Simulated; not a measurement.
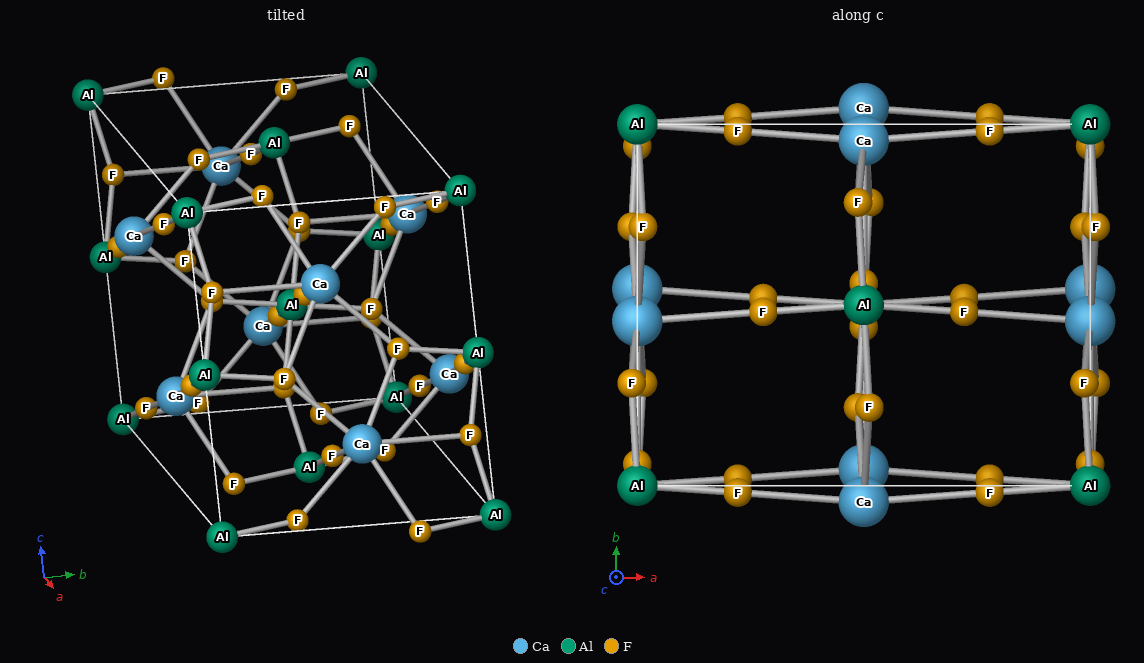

Ball-and-stick representation of a periodic structure, projected slightly off an axis and along the c axis. Lines trace the edges of the conventional unit cell.

CaAlF₅, space group C2/c (No. 15), a = 8.722 Å, b = 6.310 Å, c = 7.324 Å, α = 90.00°, β = 114.95°, γ = 90.00°. Its origin is a structure listed in the Materials Project. Earlier steps of the study, as a rule a relaxation of our own, may have changed the cell and positions, so they can lie some per cent off the listed ones. It was the input of a calculation with the program.

This one geometry was computed with an electronic-structure code (DFT, plane waves, PAW) at four levels of theory: r2SCAN, HSE06, PBE and PBE0. It was relaxed beforehand with r2SCAN.

> Which level gives the highest pressure at this volume, and what does that say about its equilibrium volume?

Highest: PBE (3.9 GPa), which points to the largest equilibrium volume. Lowest, with the smallest volume: r2SCAN (0.0 GPa). Levels within 0.5 GPa of each other can't be told apart.

> How does the band gap change with the level of theory?

PBE: a gap of 7.41 eV, direct; r2SCAN: a gap of 8.21 eV, direct; HSE06: a gap of 9.63 eV, direct; PBE0: a gap of 10.41 eV, direct.

> Collect the results in a table.

| level | cutoff (eV) | k-mesh of the run's cell | gap (eV) | pressure (GPa) |
| --- | --- | --- | --- | --- |
| r2SCAN | 500 | 6×6×4 | 8.21 | 0.0 |
| HSE06 | 420 | 4×4×2 | 9.63 | 0.8 |
| PBE | 420 | 6×6×4 | 7.41 | 3.9 |
| PBE0 | 420 | 4×4×2 | 10.41 | 0.8 |

Gaps are taken on the k-mesh, the band path or extra points of each run.

Wall time of the runs with 14 atoms in the input: r2SCAN single point, 7 s; PBE band structure, 8.1 s; PBE0 single point, 41 s; HSE06 single point, 48 s. They ran on one NVIDIA H100 GPU, with 2 threads of AMD EPYC 7R13 (Zen 3). This isn't a like-for-like benchmark. The hosts were shared, and the program was a development build.
